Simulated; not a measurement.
## Ti$_{2}$C: single-point calculation (part 1 of 2)

System: Ti$_{2}$C (slab, 15 atoms in the cell).
Method: DFT PBE, scalar-relativistic, plane waves, PAW, no spin polarisation.

The structure derives from a Materials Project entry. It belongs to a series of runs on one base structure; here: (0 1 2) slab cut from the bulk. Figures and captions count atoms from 1; the log counts them from 0 in places.

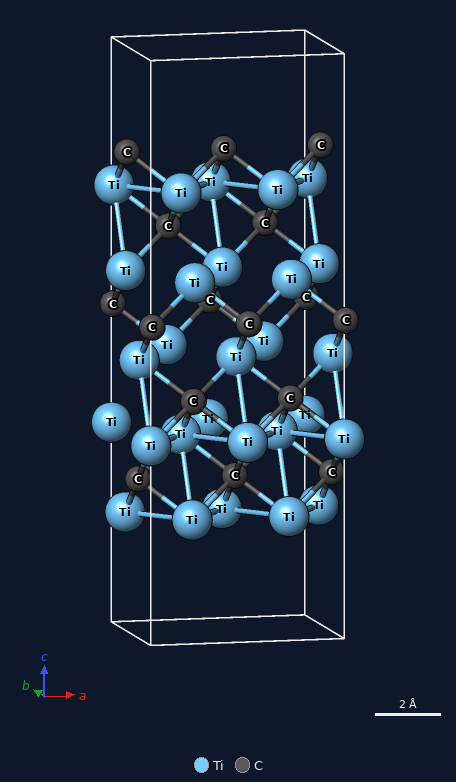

**Figure 1.** The structure as given in the input (ball-and-stick view of the 2 × 1 repeat of the cell, with the vacuum cut short, seen slightly off an axis). An atom can appear more than once, as a periodic image.

Results in brief

| quantity | value |
| --- | --- |
| outcome | converged |
| electrons treated | 140 |
| free energy | −26254.2194 eV |
| work function, top face | 5.82 eV |
| work function, bottom face | 4.42 eV |
| Fermi energy | 3.736 eV |
| gap on the k-point mesh | none (metallic) |
| work function (upper face) | 5.82 eV |
| largest force (length of the vector) | 3.404 eV/Å |
| hardware | 2 threads of Arm Neoverse V2, 24 GiB of memory available, shared host |
| wall time | 75 s (CPU time 2.5 min) |
| peak memory | 1 GiB |

Warnings of the run: the exchange-correlation potential is rough where the density is thin.

Input file
```yaml
crystal:
  lattice:
    - [3.0835144343, 0.0, 0.0]
    - [0.0, 5.1451374836, 0.0]
    - [0.0, 0.0, 26.2980502314]
  atoms:
    - { symbol: Ti, position: [0.0, 0.6478181061, 0.2851922456] }
    - { symbol: Ti, position: [0.5, 0.1725977422, 0.2869801611] }
    - { symbol: C, position: [0.0, 0.3204158482, 0.3337219312] }
    - { symbol: Ti, position: [0.5, 0.4682339543, 0.3804637014] }
    - { symbol: Ti, position: [0.0, 0.9930135904, 0.3822516169] }
    - { symbol: C, position: [0.5, 0.1408316965, 0.428993387] }
    - { symbol: Ti, position: [0.0, 0.2886498025, 0.4757351572] }
    - { symbol: Ti, position: [0.5, 0.8134294387, 0.4775230727] }
    - { symbol: C, position: [0.0, 0.9612475447, 0.5242648428] }
    - { symbol: Ti, position: [0.5, 0.1090656508, 0.571006613] }
    - { symbol: Ti, position: [0.0, 0.6338452869, 0.5727945285] }
    - { symbol: C, position: [0.5, 0.7816633929, 0.6195362986] }
    - { symbol: Ti, position: [0.0, 0.929481499, 0.6662780688] }
    - { symbol: Ti, position: [0.5, 0.4542611351, 0.6680659843] }
    - { symbol: C, position: [0.0, 0.6020792412, 0.7148077544] }
basis:
  ecutwfc: 420
kpoints:
  mp_grid: { grid: [11, 7, 1] }
hamiltonian:
  xc: pbe
scf:
  occupations: { method: gaussian, width: 0.1 }
output:
  forces: true
  stress: true
  eigenvalues: true
  write_density: true
  write_potential: true
  elf: true
  volumetric_format: npy
efield:
  axis: 3
  dipole_correction: true
  ramp_width: 0.04
```

Command:
```bash
dft run input.yaml --threads 2 --pin off --max-ram 5120MiB --backend cpu --events-out ev --progress --plain --runs-dir out
```

Log
```
Engine: dft, aarch64-unknown-linux-gnu
Pseudopotentials: kind: paw
Pseudopotential: Ti, paw, valence charge 12, recommended cutoff 420 eV (normal), Ti.paw
Pseudopotential: C, paw, valence charge 4, recommended cutoff 420 eV (normal), C.paw
Functional definition: PBE
  parameter kappa = 0.804
  parameter beta = 0.06672455060314922
  exchange = pbe_x(kappa = kappa, mu = beta*pi^2/3)
  correlation = pbe_c(beta = beta)
Crystal: 15 atoms, lattice volume = 417.221 Å³
Basis set: ecut = 420 eV, 8105 PW (Γ), exchange–correlation on 48×72×360 points (8 copies of the dense FFT grid, shifted against one another)
Bands: 85, of which v1, the nominal top of the filled ones, is band 70 counted from 1 (69 counted from 0)
Symmetry: 2 space group operations
Space group: Pm (ITA 6), of the structure as read, at distance tolerance 7.5e-5 Å
k-points: 24 of 77 (time reversal used)
Non-local potential: Ti, projectors of the file, l = 0: 3, l = 1: 2, l = 2: 3, l = 3: 1
Non-local potential: C, projectors of the file, l = 0: 2, l = 1: 2, l = 2: 1
PAW form: soft (Blöchl's): semilocal exchange-correlation on the pseudo side does not see the compensation charge
PAW one-centre angular grid: Ti, 590 points (default); XC on 64 Gauss nodes
PAW one-centre angular grid: C, 110 points (default); XC on 64 Gauss nodes
Initial density: superposition of atomic densities (neutral atoms: chi_scale 0, normalization atom), corrected by the library's trained network
Initial wavefunctions: pseudopotential atomic-orbital guess
Functional: x = pbe(κ = 0.804, μ = 0.2195149727645171), c = pbe(β = 0.06672455060314922)
SCF iter   1: F=—  HF=-26254.264949 eV  |F-HF|=—  |Δ(HF+E_count)|=         —  Δρ=6.65e-3  dr2=1.73e0  ethr=1.77e-3  p=-0.170 e·Å  D=-7.35e-2 V/Å  ΔV_dip=1.93 eV  dr2_dipole=9.60e-1  V_vac-E_F(+/−)=6.14/4.20 eV  ⟨swp⟩=7.8  Hψ=9152  notcnv=0
efield: sawtooth ramp at fractional position 0.9800 (placed from the atoms, in the widest stretch of the axis that holds none; the zero of the levels goes with the place), width 0.0400; the density the first Hamiltonian is built on has a dipole p = -0.170 e·Å; the dipole correction subtracts the counter field D = -7.35e-2 V/Å, which shifts the + side's vacuum level by +1.93 eV against the − side's; the planar-averaged density in the ramp window peaks in size at 5.1e-5 e/Å³
preconditioner: auto → LDOS  [metal: Δε(μ)=0.014 eV  Ē_g=4.576 eV  σ=0.100 eV  W_gap=0.08  n_scr=70 (ndim 8)  ℏωp=14.1 eV  f_vac=0.459  D(μ)=13.95/eV (n_scr^D=102)  β→1.0]
SCF iter   2: F=—  HF=-26254.236159 eV  |F-HF|=—  |Δ(HF+E_count)|=   2.88e-2  Δρ=4.12e-3  dr2=1.90e-1  ethr=1.24e-3  p=-0.126 e·Å  D=-5.46e-2 V/Å  ΔV_dip=1.44 eV  dr2_dipole=1.96e-2  V_vac-E_F(+/−)=5.80/4.36 eV  ⟨swp⟩=2.0  Hψ=3099  notcnv=0  defer=110
SCF iter   3: F=—  HF=-26254.221918 eV  |F-HF|=—  |Δ(HF+E_count)|=   1.42e-2  Δρ=1.60e-3  dr2=2.17e-2  ethr=1.36e-4  p=-0.130 e·Å  D=-5.66e-2 V/Å  ΔV_dip=1.49 eV  dr2_dipole=4.96e-3  V_vac-E_F(+/−)=5.85/4.36 eV  ⟨swp⟩=2.0  Hψ=2832  notcnv=0  defer=115
SCF iter   4: F=—  HF=-26254.219130 eV  |F-HF|=—  |Δ(HF+E_count)|=   2.79e-3  Δρ=3.38e-4  dr2=1.25e-3  ethr=1.55e-5  p=-0.127 e·Å  D=-5.53e-2 V/Å  ΔV_dip=1.45 eV  dr2_dipole=8.26e-4  V_vac-E_F(+/−)=5.84/4.38 eV  ⟨swp⟩=2.0  Hψ=2643  notcnv=0  defer=115
SCF iter   5: F=—  HF=-26254.219201 eV  |F-HF|=—  |Δ(HF+E_count)|=   7.08e-5  Δρ=1.46e-4  dr2=1.43e-4  ethr=8.93e-7  p=-0.125 e·Å  D=-5.43e-2 V/Å  ΔV_dip=1.43 eV  dr2_dipole=2.43e-7  V_vac-E_F(+/−)=5.83/4.40 eV  ⟨swp⟩=2.1  Hψ=2676  notcnv=0  defer=115
SCF iter   6: F=—  HF=-26254.219258 eV  |F-HF|=—  |Δ(HF+E_count)|=   5.67e-5  Δρ=6.00e-5  dr2=4.73e-5  ethr=1.02e-7  p=-0.124 e·Å  D=-5.39e-2 V/Å  ΔV_dip=1.42 eV  dr2_dipole=2.49e-6  V_vac-E_F(+/−)=5.83/4.41 eV  ⟨swp⟩=2.0  Hψ=2674  notcnv=0  defer=115
SCF iter   7: F=—  HF=-26254.219365 eV  |F-HF|=—  |Δ(HF+E_count)|=   1.08e-4  Δρ=3.56e-5  dr2=1.10e-5  ethr=3.38e-8  p=-0.123 e·Å  D=-5.36e-2 V/Å  ΔV_dip=1.41 eV  dr2_dipole=1.09e-6  V_vac-E_F(+/−)=5.82/4.42 eV  ⟨swp⟩=2.0  Hψ=2647  notcnv=0  defer=58
SCF iter   8: F=—  HF=-26254.219367 eV  |F-HF|=—  |Δ(HF+E_count)|=   2.01e-6  Δρ=9.36e-6  dr2=1.17e-6  ethr=7.86e-9  p=-0.123 e·Å  D=-5.34e-2 V/Å  ΔV_dip=1.40 eV  dr2_dipole=5.92e-8  V_vac-E_F(+/−)=5.82/4.42 eV  ⟨swp⟩=2.1  Hψ=2584  notcnv=0  defer=58
SCF iter   9: F=—  HF=-26254.219368 eV  |F-HF|=—  |Δ(HF+E_count)|=   3.36e-7  Δρ=5.48e-6  dr2=3.51e-7  ethr=8.36e-10  p=-0.123 e·Å  D=-5.34e-2 V/Å  ΔV_dip=1.40 eV  dr2_dipole=7.64e-8  V_vac-E_F(+/−)=5.82/4.42 eV  ⟨swp⟩=2.5  Hψ=3622  notcnv=0  defer=58
SCF iter  10: F=-26254.219368 eV  HF=-26254.219368 eV  |F-HF|=7.94e-8  |Δ(HF+E_count)|=   7.21e-8  Δρ=1.87e-6  dr2=1.77e-8  ethr=7.14e-11  p=-0.123 e·Å  D=-5.33e-2 V/Å  ΔV_dip=1.40 eV  dr2_dipole=8.66e-11  V_vac-E_F(+/−)=5.82/4.42 eV  ⟨swp⟩=20.8  Hψ=17660  notcnv=0
SCF 1 converged in 10 iterations: F = -26254.219368 eV  dr2 = 1.77e-8
  greatest PAW one-centre occupation: 0.999 electrons in one spin orbital (limit 2), on the Ti atom at site 10 (counted from 0), in its partial waves of l = 0
```

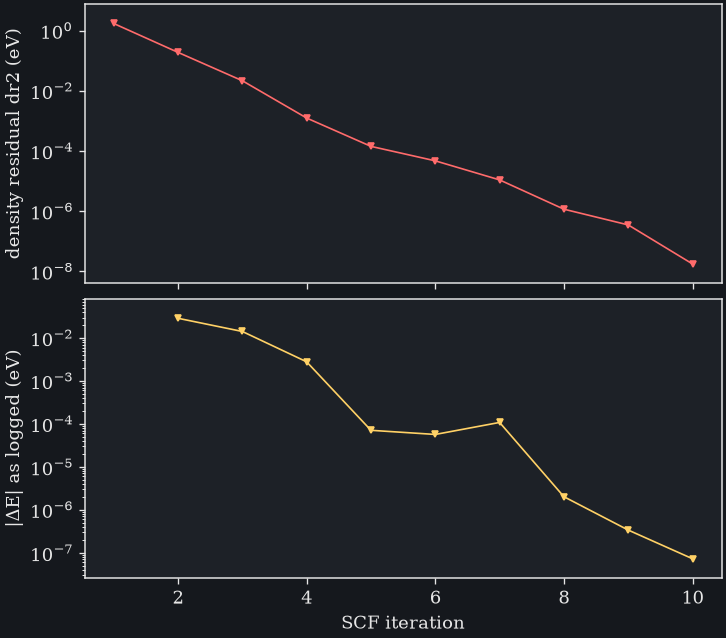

**Figure 2.** Convergence of the self-consistent field: density residual dr2 and size of the energy change against the SCF iteration. The residual falls at every step.

```
WARN: The output density's exchange-correlation potential varies sharply where the density is thin. Do not read a vacuum level from v_tot or v_xc, or from such a field of the output density. On a cell that repeats whose density bears no net charge and no dipole along the vacuum's axis use v_es (v_loc + v_h of the components); under efield.dipole_correction with no amplitude use v_es + v_field, which holds any external_charges[].barrier, or the levels of the report's work_function block, which leave it out; under a non-zero efield.amplitude the vacuum is tilted and has no level; on a cell that repeats and bears such a dipole with no correction it is tilted too, and efield.dipole_correction with no amplitude gives each side of its ramp a level where efield: is served; in a cell that repeats whose density bears a net charge (total_charge, or a fill off its count) it is curved and has none; of a slab under crystal.periodic whose density bears no net charge use v_es, which has a level on each side, short of where the two are joined; of another it falls or rises all the way out and has none; of a slab beside external_charges read slab_vacuum_level instead, which it has where they leave it neutral. The grid or the basis barely resolves most such structure, and the values can differ between equally converged runs; as a rule a tighter scf.convergence.dr2_threshold does not remove it. Where the density itself ripples (under the LDA too) a higher basis.ecutwfc lessens it. The files hold the spikes' plane waves up to the density's cutoff. Files: v_tot_of_output_density and the like, and their columns of v_z.tsv (output.write_potential); v_xc_of_output_density and the like, and their columns of v_comp_z.tsv (output.write_potential_components). Measured: with its Gaussian average of σ = 0.25 Å subtracted twice, the exchange-correlation potential is over 0.1 eV at 11 of the grid points where the equally averaged density (valence and model cores) is under 1e-3 e/Å³, and 0.136 eV at the most among them, at an averaged density of 5.5e-8 e/Å³. The input density's (outcome.potential() and, of a run that writes arrays, v_tot and v_xc) is over 0.1 eV, so measured, at 156 points of its own thin density, 0.152 eV at the most. See output.write_potential in the manual, Limitations
SCF converged after 10 iterations
Free energy (F): -26254.219368 eV
Harris-Foulkes:  -26254.219368 eV  (|F-HF|=7.94e-8)
Internal energy: -26254.147156 eV  (E = F + TS)
E sigma→0 (E₀):  -26254.183262 eV
Entropy (-TS):   -0.072212 eV (-4.814 meV/atom)
Fermi energy:    3.736226 eV
Dipole field:    D = -0.053344 V/Å  (p = -0.122997 e·Å, saw-weighted, corrected)
Work function:   Φ+ = 5.8238 eV   Φ− = 4.4209 eV
Levels:          The Fermi level and band energies are counted from a zero that moves with the ramp; work functions are not
--- Per-component energies (eV) ---
  E_band       = -2799.351232
  E_kinetic    = 3158.561082
  E_local      = -145018.984761  (includes V_loc(G=0)·N_el)
  E_nonlocal   = 205.406048
  E_hartree    = 71054.203471
  E_xc         = -1215.434375
  E_vxc        = -1517.875130  (∫ρ·V_xc dr)
  E_paw        = -10964.975767  (= ΣΔE_a)
  E_vpaw       = -1731.624812  (= ΣTr[D̂ρ^β])
  E_aug_tail   = 0.001329  (compensation charges beyond the density's cutoff)
  E_efield     = 0.003281  (sawtooth field / dipole correction)
  E_vefield    = -3.246947  (∫n·V_field dr)
  E_ewald      = 56527.072536
  E_smearing   = -0.072212  (= −TS)
  E_closure    = 0.000000  (closes the sum)
  Σ components = -26254.219368   (vs F -26254.219368, Δ=0.00e0)
--- Forces (eV/Å), atoms counted from 1 ---
  atom   1  Ti     0.00000000    -0.43669241     0.44113092
  atom   2  Ti     0.00000000     0.25188623     0.26835108
  atom   3  C      0.00000000     0.14632434    -0.25554074
  atom   4  Ti     0.00000000    -0.01614374    -0.33913764
  atom   5  Ti     0.00000000     0.06348991    -0.19794828
  atom   6  C      0.00000000    -0.03713135     0.01752067
  atom   7  Ti     0.00000000     0.00741779     0.12344834
  atom   8  Ti     0.00000000    -0.03234056     0.07587485
  atom   9  C      0.00000000     0.00169905     0.02476811
  atom  10  Ti     0.00000000     0.12003903    -0.00701698
  atom  11  Ti     0.00000000     0.03186509    -0.28284569
  atom  12  C      0.00000000    -0.12169289     0.14510222
  atom  13  Ti     0.00000000    -1.03841036     1.25768882
  atom  14  Ti     0.00000000     1.20377143     2.12992314
  atom  15  C      0.00000000    -0.14407820    -3.40124353
  max |Σ_I F_I| component: 7.53e-5 eV/Å
```
